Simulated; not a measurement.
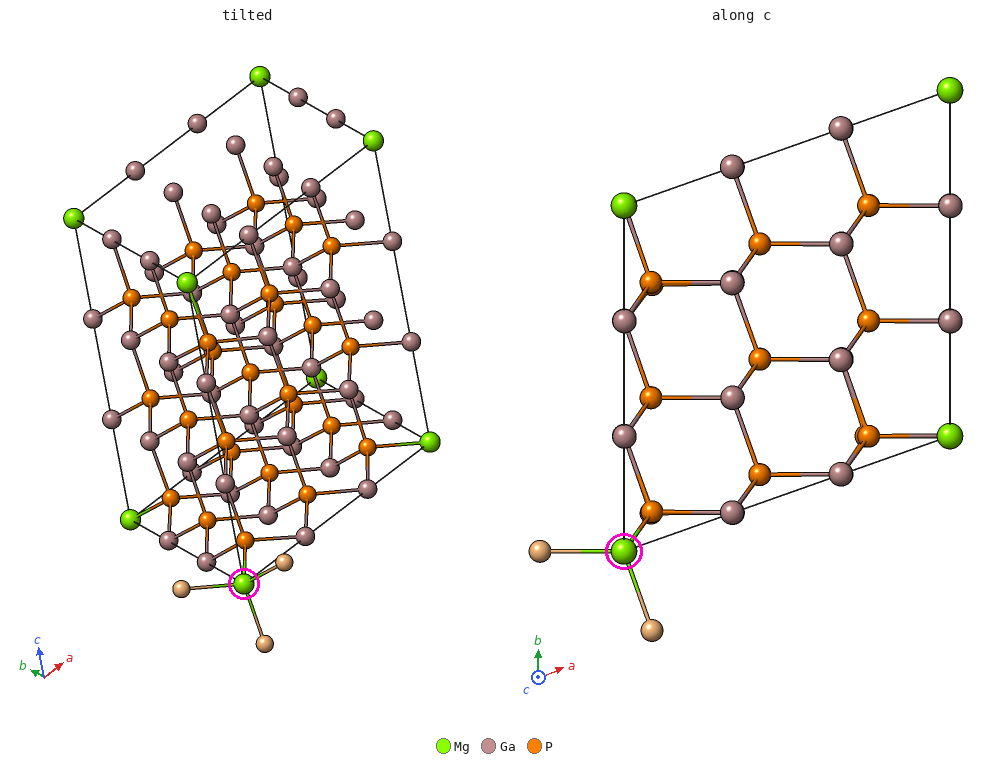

Crystal structure, ball-and-stick style, seen slightly off an axis and along the c axis. The frame is the simulation cell; atoms at its boundary are shown with their periodic copies. The neighbours of the ringed atom that lie outside the box are added in fainter colours.

Edges and angles: a = 11.56 Å, b = 11.56 Å, c = 11.56 Å, α = 60.00°, β = 60.00°, γ = 60.00°.

Treated as bonds: Ga–P up to 2.97 Å, Mg–P up to 3.06 Å (cut-off distances).

The composition is MgGa$_{26}$P$_{27}$.

Give the crystal system and centring.

Face-centred cubic.

What sits at the ringed site, and what is around it?

It is the only magnesium atom in the cell, bonded to four P in a tetrahedral arrangement at about 2.4 Å.

What are the neighbours of Ga?

Each Ga has four P in a tetrahedral arrangement at about 2.3 Å.

How far does the bonding extend?

The bonds build a three-dimensional framework.

The structure comes from a structure as deposited in the Crystallography Open Database, repeated into a supercell with a point defect put in. The atoms were relaxed in a fixed cell with DFT, PBE, plane-wave PAW, scalar-relativistic.

Run time: a run of the calculation behind this (54 atoms in its input) took 87 s on 4 threads of Arm Neoverse V1, with a peak memory of 5 GiB. The command was `dft run input.yaml --threads 4 --pin off --max-ram 8192MiB --backend cpu --events-out ev --progress --plain --runs-dir out`. The host was shared, so the time is rough. The program was a development build.
